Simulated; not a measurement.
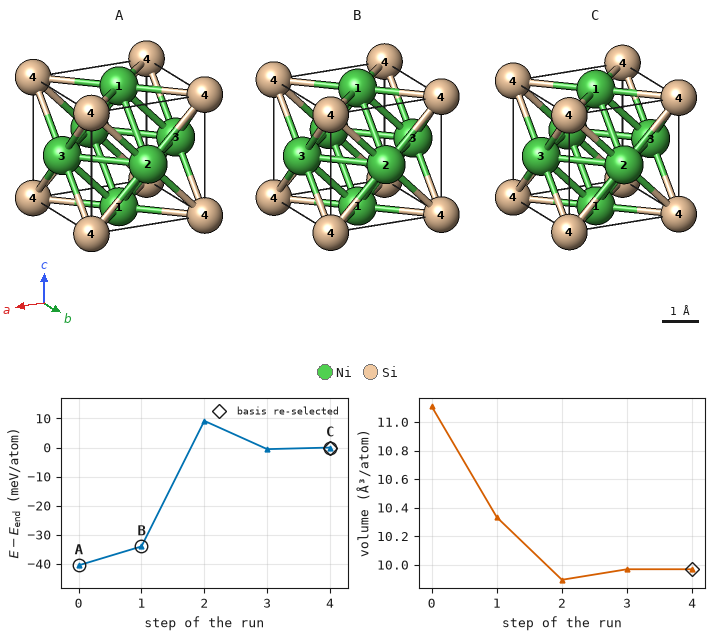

Frames of a relaxation of solid SiNi3 (set up in Pm-3m), marked on the history of the run. A ball-and-stick model of the cell of the calculation, seen from a free direction.

The run lets cell and atoms move.

All numbers below come from an electronic-structure code, Kohn-Sham DFT of a periodic cell, PBE, built-in PAW.

Input file:
```yaml
crystal:
  lattice:
    - [3.542, 0.0, 0.0]
    - [0.0, 3.542, 0.0]
    - [0.0, 0.0, 3.542]
  atoms:
    - { symbol: Ni, position: [0.5, 0.5, 0.0], spin: 1.0 }
    - { symbol: Ni, position: [0.5, 0.0, 0.5], spin: 1.0 }
    - { symbol: Ni, position: [0.0, 0.5, 0.5], spin: 1.0 }
    - { symbol: Si, position: [0.0, 0.0, 0.0] }
hamiltonian:
  xc: pbe
  pseudopotentials: { kind: paw }
magnetization:
  spin_polarized: true
kpoints:
  mp_grid: { grid: [8, 8, 8] }
scf:
  occupations: { method: fermi_dirac, width: 0.05 }
output:
  forces: true
  stress: true
  eigenvalues: true
relax:
  f_tol: 0.01
  max_steps: 40
  cell: { stress_tol: 0.05, p_target: 20.0 }
```

Command:
```bash
dft run input.yaml --threads 2 --pin off --max-ram 5632MiB --backend cpu --events-out ev --progress --plain --runs-dir out
```

Question: What happens along the run?

Answer: No atom moves by more than 0.005 Å relative to the cell. Cell: a = b = c 3.542 → 3.416 Å (−3.5 %). Volume −10.3 %. Some distances before and after: Ni1–Ni2 2.505 → 2.416 Å, Ni1–Si4 2.505 → 2.416 Å. The space group stays Pm-3m (No. 221). Over 3 accepted moves (4 points after the start) the energy rises by 40.5 meV per atom. With the target pressure of 20 GPa, the enthalpy E + pV changes by −102 meV per atom. All forces vanish by symmetry, so only the cell relaxes. The pressure goes from −6.02 to 20.03 GPa. At 1 point the geometry stayed and the basis and grid were re-selected for the new cell (energy shift of 0.5 meV per atom at most each time). The program noted that the starting moments weren't kept. The run took 20 s on 2 threads of Arm Neoverse V2, with other jobs on the host, peak memory 0.39 GiB. Energy changes below include the shifts from bases selected anew. From step 0 to 1: volume −7.0 %, energy +6.5 meV per atom. From step 1 to 4: volume −3.5 %, energy +34.0 meV per atom.

```
step  E − E(0), meV/atom  pressure, GPa  volume, Å³/atom                      note
   0                0.00          -6.02           11.109                          
   1                6.52           9.91           10.333                          
   2               49.69          22.28            9.895                          
   3               39.97          19.98            9.969                          
   4               40.52          20.03            9.969  same geometry, new basis
```

Limits of the set-up: only the magnetic order of this start and cell was tried (total moment 0.0 μB per cell).
